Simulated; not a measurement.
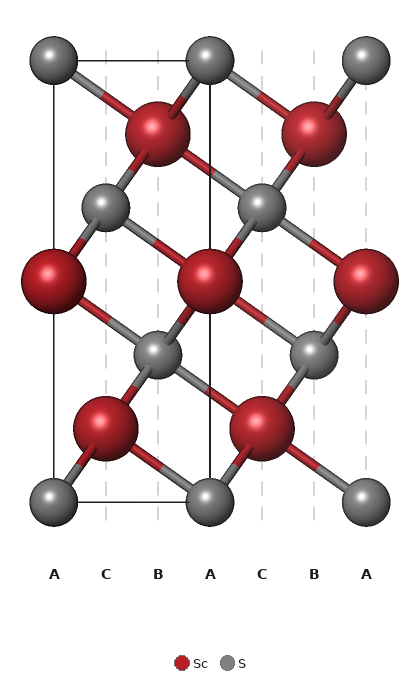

The picture looks along a close-packed row of the hexagonal mesh; [111] points upwards. The dashed lines mark the three columns A (0, 0), B (1/3, 2/3) and C (2/3, 1/3). The box is the hexagonal cell of the face-centred cubic lattice. The sequence starts with the first layer at or above the cell's origin.

ScS. Coordinates: the geometry relaxed with the program, DFT PBE+D3(BJ), scalar-relativistic, plane waves, PAW.

> List the layers of one repeat.

S(A) – Sc(C) – S(B) – Sc(A) – S(C) – Sc(B) (six layers in 8.92 Å).

> How are the S layers alone stacked?

S layers alone: ABC, the cubic close-packed type.

> Which positions between or in the S layers do the other atoms fill?

Sc: three octahedral sites, counted in one hexagonal cell.

Heights of the layers:

```csv
layer,atoms (column),height (Å),to next (Å)
1,S(A),0.00,1.49
2,Sc(C),1.49,1.49
3,S(B),2.97,1.49
4,Sc(A),4.46,1.49
5,S(C),5.95,1.49
6,Sc(B),7.43,1.49
```

Time and hardware: a run of the PBE+D3(BJ) cell relaxation behind this (2 atoms in its input) took 14 s of wall time on one thread of Arm Neoverse V1. The host was shared, so the time is rough. The program was a development build.
